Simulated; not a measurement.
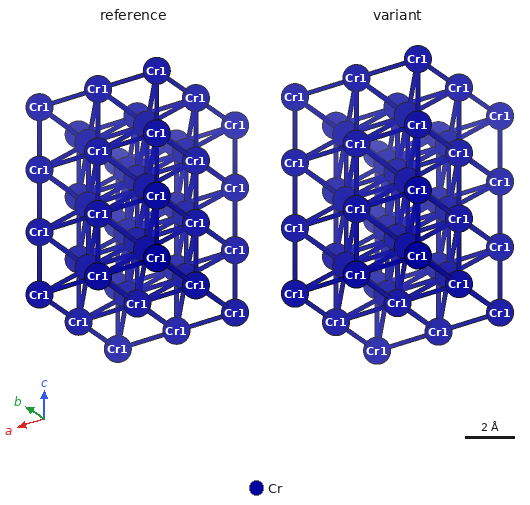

Left: a symmetric starting cell of Cr (made from another compound by putting Cr in place of W). Right: the same structure after one change, at the same scale. Style: ball-and-stick. Shown: the conventional cell (2 times the calculation's cell), repeated 2 × 2 × 3 with one cell outlined, from a free direction. Lengths and directions refer to the drawn axes.

The calculation used DFT PBE, scalar-relativistic, plane waves, PAW. Settings: plane-wave cutoff 420 eV; k-point mesh 20 × 20 × 20; occupations gaussian; smearing width 0.1 eV; no spin polarisation.

Q: What was changed?

A: All lengths are scaled by +4.9 % (volume +15.4 %), the atoms keeping their fractional coordinates. No relaxation follows. The starting cell wasn't computed here and needn't be at equilibrium, so the pressure needn't be due to the change alone.

Q: How do the computed properties respond?

A: Some distances before and after: Cr–Cr 2.922 → 3.066 Å, Cr–Cr 2.531 → 2.655 Å. The space group stays Im-3m (No. 229). The pressure is −35.4 GPa (not all of it need come from the change, since the unchanged cell can be under pressure at this level too). All forces vanish by symmetry.

Time and hardware: the PBE single point behind this needed 2.2 s of wall time on one thread (processor not recorded). The program was a development build.
